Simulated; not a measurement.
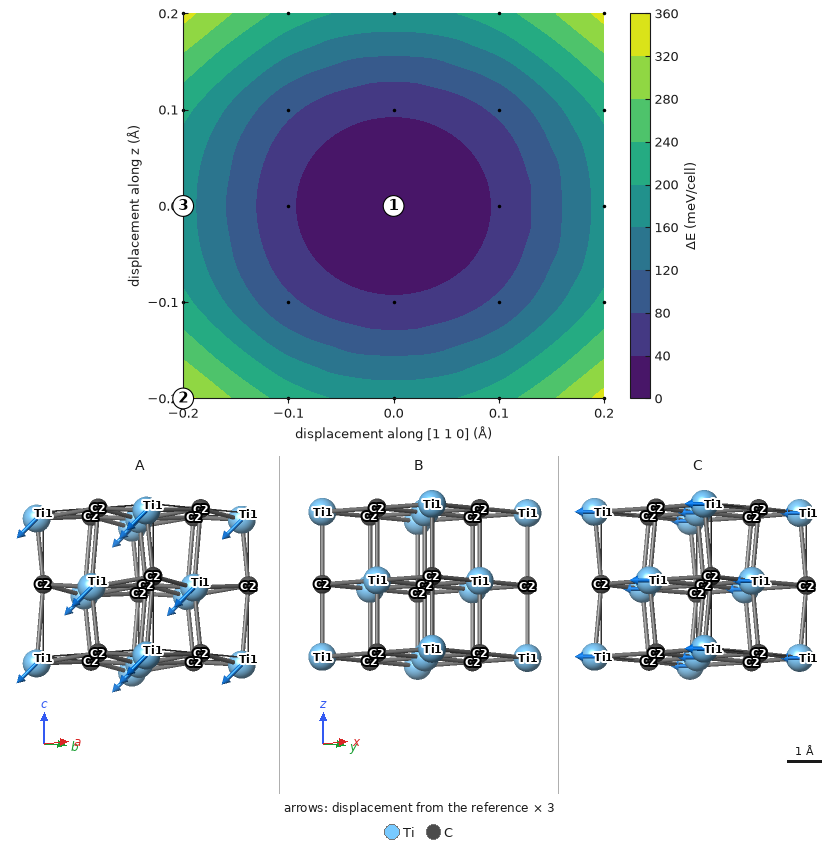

Crystalline TiC (Fm-3m): Ti1 (one in each cell of 2 atoms) is moved over the plane of the Cartesian directions [1 1 0] and z, all else fixed. The map is interpolated between the computed points (dots). The frames are shuffled; each belongs to one numbered point. The picture is a ball-and-stick view of the conventional cell (4 times the calculation's cell), seen nearly along the normal of the scanned plane. Blue arrows: displacements from the reference. Lengths and directions refer to the drawn axes.

Theory: DFT PBE, scalar-relativistic, plane waves, PAW. Settings: plane-wave cutoff 420 eV; k-point mesh 18 × 18 × 18; occupations gaussian; smearing width 0.15 eV; no spin polarisation. Energies (free energies at the smearing named) are counted from the cell as listed in its source, which wasn't relaxed.

> Which frame belongs to which numbered point?

Point 1 is frame B, at (0.00, 0.00) and 0 meV/cell; 2 is frame A, at (−0.20, −0.20) and 333 meV/cell; 3 is frame C, at (−0.20, 0.00) and 176 meV/cell. In pairs of (displacement along [1 1 0] (Å); displacement along z (Å)): the lowest computed point lies at (0.00, 0.00) (0 meV/cell), the highest at (−0.20, −0.20), (0.20, 0.20), (0.20, −0.20), (−0.20, 0.20) (333 meV/cell).  Over the ranges scanned the energy rises by about as much along both axes.

Time and hardware: 9 of the runs behind this (PBE single point; inputs of 2 atoms) took 2.6 to 23 s of wall time each (median 9.1 s), on one thread of Arm Neoverse V2 or Intel Xeon 6975P-C (Granite Rapids). Launch command: `dft run input.yaml --threads 1 --pin off --max-ram 2560MiB --backend cpu --events-out ev --progress --plain --runs-dir out`. The hosts were shared, and the program was a development build.
